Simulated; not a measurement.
System: ScAl3.

The calculation's input:

```
crystal:
  lattice:
    - [-2.1147402895, 2.1147402895, 3.9276277771]
    - [2.1147402895, -2.1147402895, 3.9276277771]
    - [2.1147402895, 2.1147402895, -3.9276277771]
  atoms:
    - { symbol: Sc, position: [0.0, 0.0, 0.0] }
    - { symbol: Al, position: [0.75, 0.25, 0.5] }
    - { symbol: Al, position: [0.25, 0.75, 0.5] }
    - { symbol: Al, position: [0.5, 0.5, 0.0] }
basis:
  ecutwfc: 500
kpoints:
  mp_grid: { grid: [18, 18, 18] }
hamiltonian:
  xc: r2scan
scf:
  occupations: { method: gaussian, width: 0.15 }
output:
  forces: true
  stress: true
  eigenvalues: true
  write_density: true
  write_potential: true
  elf: true
  volumetric_format: npy
```

Launched as:

```sh
dft run input.yaml --threads 1 --pin off --max-ram 2560MiB --backend cpu --events-out ev --progress --plain --runs-dir out
```

Below, planes, directions and counts refer to the conventional cell (a = 4.23 Å, b = 4.23 Å, c = 7.86 Å, α = 90.00°, β = 90.00°, γ = 90.00°).

Space group I4/mmm; a cell that goes back to a database of computed crystals (as listed there, or changed since), not necessarily the ambient phase.

Level of theory: DFT r2SCAN, scalar-relativistic, plane waves, PAW.

What will maps of the valence pseudo-density and electron localisation function show?

Sc–Al (2.89 Å): ρ at the midpoint is about 0.17 e/Å³; the ELF peaks at about 0.60 in the valence shell of Al, 1.1 Å from its nucleus, and is about 0.35 at the midpoint.
Al–Al (2.89 Å): the density is about 0.2 e/Å³ at the midpoint; the ELF peaks at about 0.65 between the atoms.

Does the calculation give a band gap?

It is metallic or semimetallic at this level of theory: no gap opens.

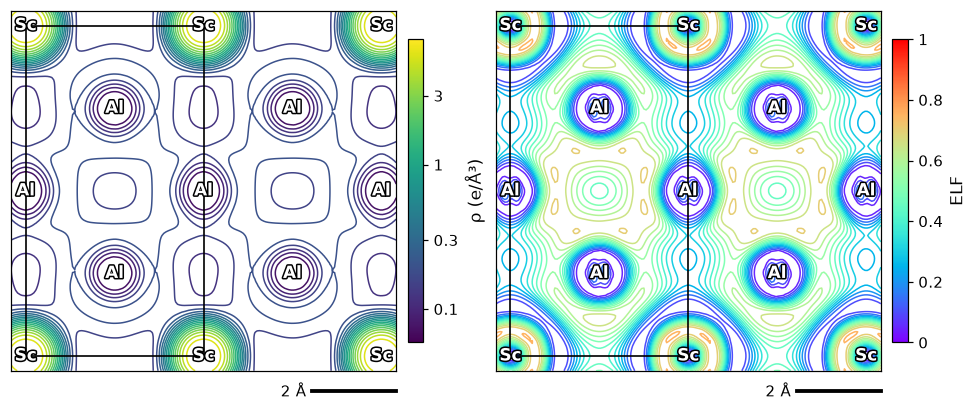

Computed valence pseudo-density and electron localisation function on the (010) plane of the conventional cell, in this order. 

The density is the valence pseudo-density of a PAW calculation; it isn't the true density close to the nuclei.

The r2SCAN single point behind this (4 atoms in its input) took 79 s on one thread of Intel Xeon Platinum 8259CL (Skylake/Cascade Lake), with a peak memory of 1.1 GiB. The host was shared with other jobs. The program was a development build.
